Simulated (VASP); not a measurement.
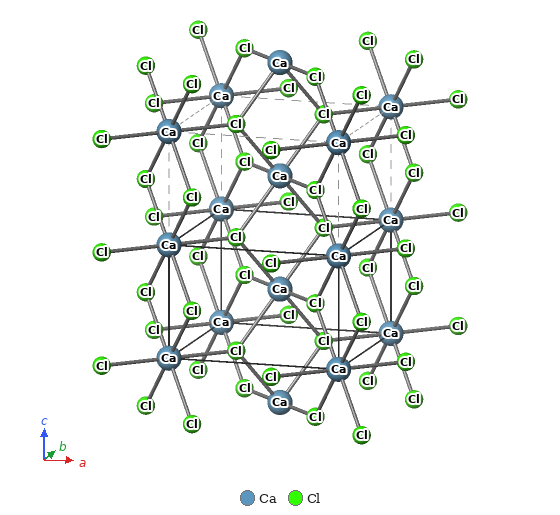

CaCl2 (space group P4_2/mnm, No. 136): the geometry relaxed with VASP 6.6.1, VASP Kohn-Sham DFT of a periodic cell, LDA, VASP PAW LDA potentials, recommended.

Bonds are taken as Ca–Cl below 3 Å. The graph is simplified in the usual way: terminal and isolated atoms are pruned, two-connected atoms become edges.

**What kind of net remains, and which atoms are its nodes?**

A binodal (3,6)-connected, three-periodic net: Cl is a 3-connected node; Ca is a 6-connected node, in the ratio 2:1.

**Name the underlying net.**

It is the rtl net, known from rutile.

**Is the net interpenetrated?**

It is a single net, without interpenetration.

**Give the first six terms of the coordination sequence (nodes one, two, three … edges away).**

Cl: 3, 14, 19, 62, 51, 144; Ca: 6, 10, 38, 34, 102, 74.

The simplified net, drawn on the atoms' positions. Nodes are coloured by element. Short stubs are edges that leave the cut-out.

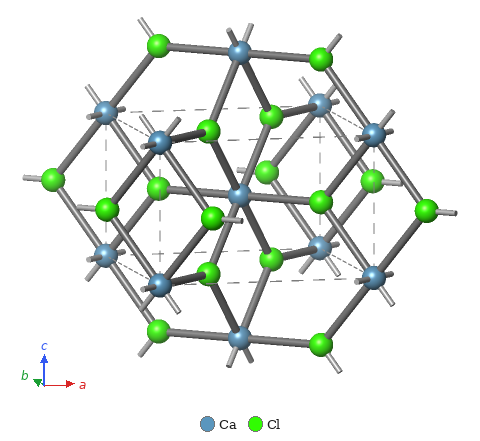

The LDA cell relaxation behind this (6 atoms in its input) took 14 min of wall time on one MPI rank of Intel Xeon Platinum 8375C (Ice Lake). The command was `mpirun -np 1 vasp_std > vasp.out`. The host was shared with other jobs.
